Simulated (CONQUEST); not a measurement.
**Au: 7 runs along one coordinate**

System: Au (4 atoms in the cell).
Method: Kohn-Sham DFT of a periodic cell, PBE, PseudoDojo NC PBE, no spin polarisation (CONQUEST 1.3).

The 7 runs differ only in the geometry, by an even scaling of the cell at fixed fractional positions. The structure derives from an entry of the Crystallography Open Database.

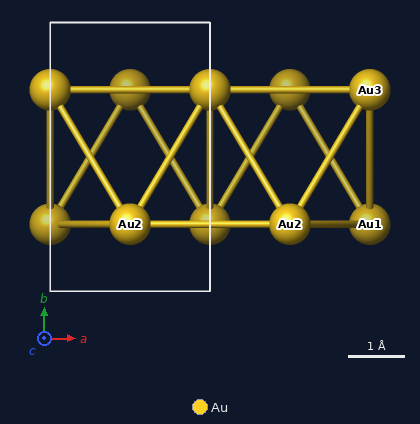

Figure 1. The structure of run 4 (ball-and-stick view of the cell of the calculation, repeated 2 × 1 × 1, along the c axis; atoms are numbered from 1 in the order of the input).

**Input of run 4**
```
IO.Title Au
IO.Coordinates coords.dat
IO.FractionalAtomicCoords T
IO.Iprint 2
IO.Iprint_init 1
General.NumberOfSpecies 1
General.PseudopotentialType hamann
AtomMove.TypeOfRun static
AtomMove.FullStress T
Grid.PointsAlongX 32
Grid.PointsAlongY 48
Grid.PointsAlongZ 48
DM.SolutionMethod diagon
Diag.MPMesh T
Diag.GammaCentred T
Diag.MPMeshX 9
Diag.MPMeshY 6
Diag.MPMeshZ 6
Diag.kT 0.00183747
minE.SCTolerance 1e-6
SC.MaxIters 100
IO.AtomChargeOutput T
%block ChemicalSpeciesLabel
1 196.970 Au
%endblock
```

Command:
```bash
OMP_NUM_THREADS=1 Conquest
```

Lattice vectors (Å) and fractional positions of run 4:
```
   2.900000    0.000000    0.000000
   0.000000    4.880000    0.000000
   0.000000    0.000000    5.022947
Au  0.000000  0.250000  0.333333
Au  0.500000  0.250000  0.833333
Au  0.000000  0.750000  0.666667
Au  0.500000  0.750000  0.166667
```

Run 5 has the same physical settings and fractional positions; its lattice vectors (Å) are:
```
   2.919206    0.000000    0.000000
   0.000000    4.912319    0.000000
   0.000000    0.000000    5.056213
```

**Results, with one run withheld**

```csv
run,volume per atom (Å³),"free energy per atom, from the lowest run given (meV)",pressure (GPa)
1,16.705,53.14,13.89
2,17.060,27.18,9.72
3,17.416,9.77,6.04
4,17.771,0.06,2.73
5,18.127,?,?
6,18.482,0.00,−2.26
7,18.837,7.88,−4.61
```

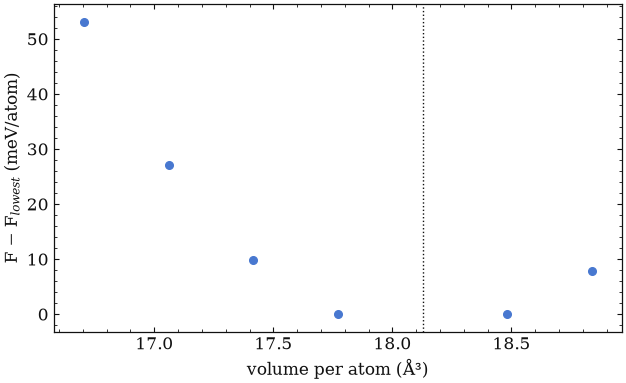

Figure 2. Free energy per atom of the runs given; the dotted line marks run 5.

Estimate the energy of run 5 from the others.

A cubic polynomial in V^(−2/3) (the Birch–Murnaghan form), fitted to the 6 runs given, misses them by at most 0.05 meV per atom. With x = V^(−2/3) − 0.14732 Å⁻², it reads F = 1.7994 + 3970.9 x + 8.5142e+05 x² + 5.1718e+06 x³ (meV per atom). At run 5 it gives −2.90 meV per atom, and the run itself gives −2.87. The slope of the fit gives a pressure −dF/dV of −0.03 GPa there, and the run prints −0.05 GPa. The fit has its minimum at 18.123 Å³ per atom, where V d²F/dV² gives 134 GPa. Cell shape and fractional positions are held, so this is the stiffness under even scaling; the relaxed bulk modulus wasn't computed.

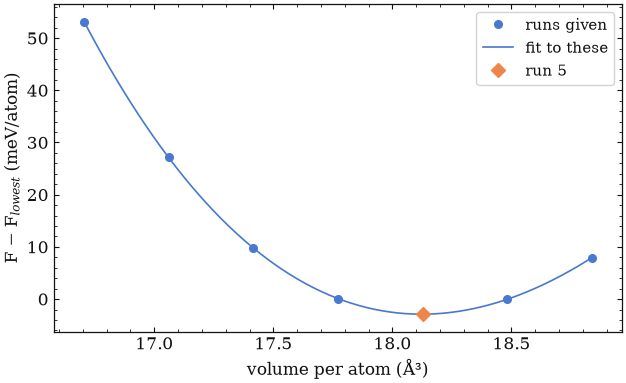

Figure 3. The fit and the withheld run.

**Some lines of the output (run 5)**
```
[...]
          DFT Total Energy                 :      -592.702764069053273 Ha
          Free Energy (E-TS)               :      -592.757207825000933 Ha
          DFT Total Energy                 :      -592.756139539652736 Ha
          Free Energy (E-TS)               :      -592.756763992738911 Ha
          DFT Total Energy                 :      -592.756318729491568 Ha
          Free Energy (E-TS)               :      -592.756678532307660 Ha
          DFT Total Energy                 :      -592.756325608395628 Ha
          Free Energy (E-TS)               :      -592.756678465279379 Ha
          DFT Total Energy                 :      -592.756325677742439 Ha
          Free Energy (E-TS)               :      -592.756678523911319 Ha
          DFT Total Energy                 :      -592.756325746953962 Ha
      | Free Energy as E-TS      =      -592.756678523911319 Ha
      |* DFT total energy        =      -592.756325746953962 Ha
    force: Average pressure:     -0.05364297 GPa
```

Notes: Spin–orbit coupling is left out, which matters for Au. With a small basis of atomic orbitals these values can differ much from converged plane-wave results.

Time and hardware: 7 timed runs behind this (PBE equation of state) took 2.3 to 2.8 min of wall time each (median 2.7 min), on one thread of AMD EPYC 7R43 (Zen 3). The hosts were shared, so the times are rough.
